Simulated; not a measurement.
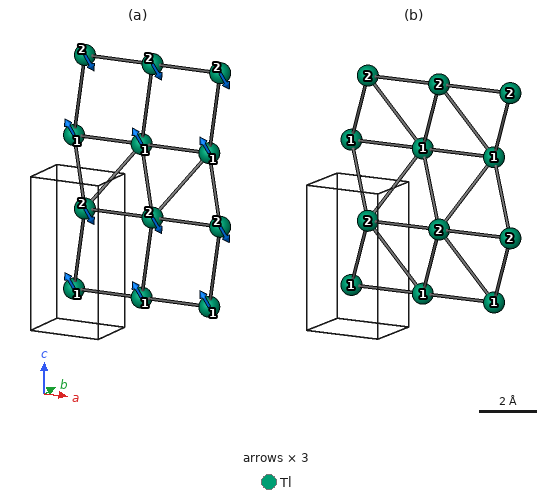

The structure of crystalline Tl (set up in P-1) before (left) and after (right) a relaxation, at one scale. The blue arrows give the displacements (the part carried along by the change of the cell is left out), magnified 3 times.

The picture is a ball-and-stick view of the cell of the calculation, repeated 3 × 1 × 2 with one cell outlined, seen slightly off an axis.

Case: atoms shaken by about 0.25 Å, then relaxed with the cell.

These are results of DFT, PBEsol, PAW with the program's default frozen-core files, scalar-relativistic, not measurements. Set-up: plane-wave cutoff 420 eV; k-point mesh 7 × 7 × 4; occupations fermi dirac; smearing width 0.05 eV; no spin polarisation; cell and atoms relaxed; force threshold 0.01 eV/Å; at most 80 steps.

Q: What changed between the two?

A: The largest moves relative to the cell, 0.24 Å, are those of Tl1 and Tl2. Tl1 goes along [−2 −3 3]. Cell: a = b 3.456 → 3.483 Å (+0.8 %), c 5.525 → 5.222 Å (−5.5 %), γ 120.0° → 114.8°. Volume +0.7 %. Some distances before and after: Tl1–Tl2 4.059 → 3.528 Å, Tl1–Tl2 (another image) 3.788 → 3.265 Å, Tl1–Tl2 (another image) 2.811 → 3.264 Å, Tl1–Tl2 (another image) 3.572 → 3.265 Å. The space group (tolerance 0.01 Å) goes from P-1 (No. 2) to Cmcm (No. 63). The energy falls by 0.359 eV per cell of the calculation in 8 accepted moves (10 points after the start). Largest force component: 1.5 eV/Å at the start, 0.00023 eV/Å at the end. The pressure goes from 3.73 to 0.00 GPa. The line search rejected the trial step at point 5 of the run, counted from 0. At 1 point the geometry stayed and the basis and grid were re-selected for the new cell (energy shift of 0.1 meV per cell of the calculation at most each time). The run took of the order of 40 core-seconds on a shared host.
